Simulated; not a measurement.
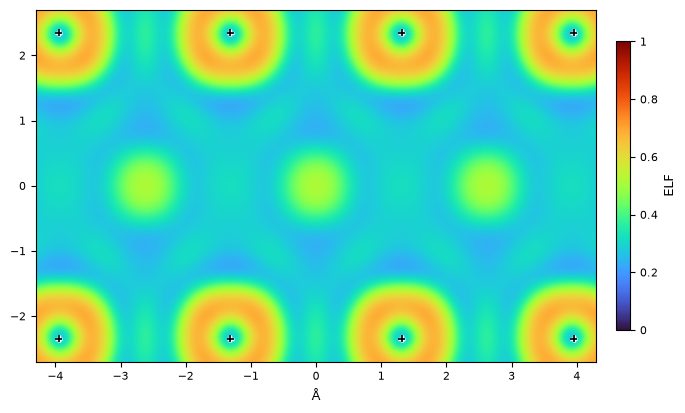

The ELF on a plane through atoms (crosses mark nuclei in the plane).

Computed with DFT PBEsol, scalar-relativistic, plane waves, PAW.

Candidates:
A. Ta$_{2}$C, a = 3.13 Å, b = 3.13 Å, c = 4.97 Å, α = 90.00°, β = 90.00°, γ = 120.00°. Space group P-3m1; changed on purpose from its base cell (volume × 1.03, shape and atoms relaxed); computed pressure about −8 GPa in this cell.
B. Ir, a = 2.63 Å, b = 2.63 Å, c = 4.70 Å, α = 90.00°, β = 90.00°, γ = 120.00°. Space group P6₃/mmc; a cell that goes back to a database of computed crystals (as listed there, or changed since), not necessarily the ambient phase; computed pressure about 4 GPa in this cell; computed without spin polarisation.
C. Ge, a = 4.00 Å, b = 4.00 Å, c = 6.59 Å, α = 90.00°, β = 90.00°, γ = 120.00°. Space group P6₃/mmc; a cell that goes back to a database of computed crystals (as listed there, or changed since), not necessarily the ambient phase.

**Which system is this?**

Candidate B: Ir on the (010) plane of the conventional cell, which holds Ir. Ir–Ir (2.63 Å): the ELF is about 0.35 at the midpoint.

Timing: 3 timed runs behind this (inputs of 2 to 4 atoms) took 21 to 60 s of wall time each, on 1 to 2 threads of Intel Xeon Platinum 8259CL (Skylake/Cascade Lake) or Intel Xeon Platinum 8488C (Sapphire Rapids). The hosts were shared, so the times are rough. The program was a development build.
